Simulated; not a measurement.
Input structure:

```
Al Ru
1.0
     3.10156    0.00000    0.00000
     0.00000    3.10156    0.00000
     0.00000    0.00000   14.35958
Al Ru
6 4
Direct
  0.00000 0.00000 0.00000
  0.50000 0.50000 0.30611
  0.00000 0.00000 0.19389
  0.50000 0.50000 0.50000
  0.00000 0.00000 0.80611
  0.50000 0.50000 0.69389
  0.50000 0.50000 0.10599
  0.00000 0.00000 0.39401
  0.00000 0.00000 0.60599
  0.50000 0.50000 0.89401
```

Characterise the structure given above.

Answer. The stoichiometry is Al₃Ru₂. The lattice is body-centred tetragonal and the space group I4/mmm (No. 139). It has 10 atoms to the cell (6 Al, 4 Ru).

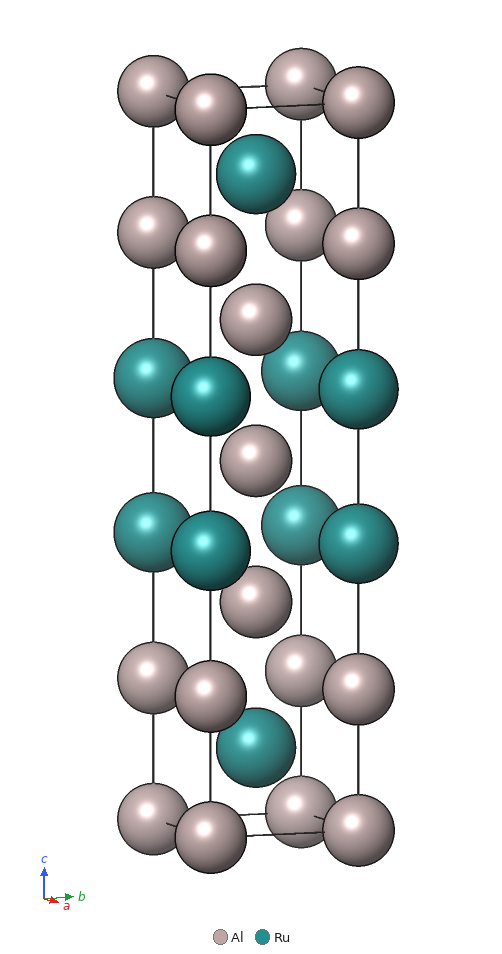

An orthographic spheres-only view of the structure, slightly off an axis. Atoms at the boundary of the conventional unit cell (the box) are drawn once for each face, edge or corner they touch.

The cell started as a structure listed in the Materials Project. The final geometry of a relaxation with DFT PBE, scalar-relativistic, plane waves, PAW is shown.

Cost: the PBE cell relaxation behind this (5 atoms in its input) took 2.6 min of wall time on one thread of Arm Neoverse V1, with a peak memory of 0.74 GiB. The host was shared, and the program was a development build.
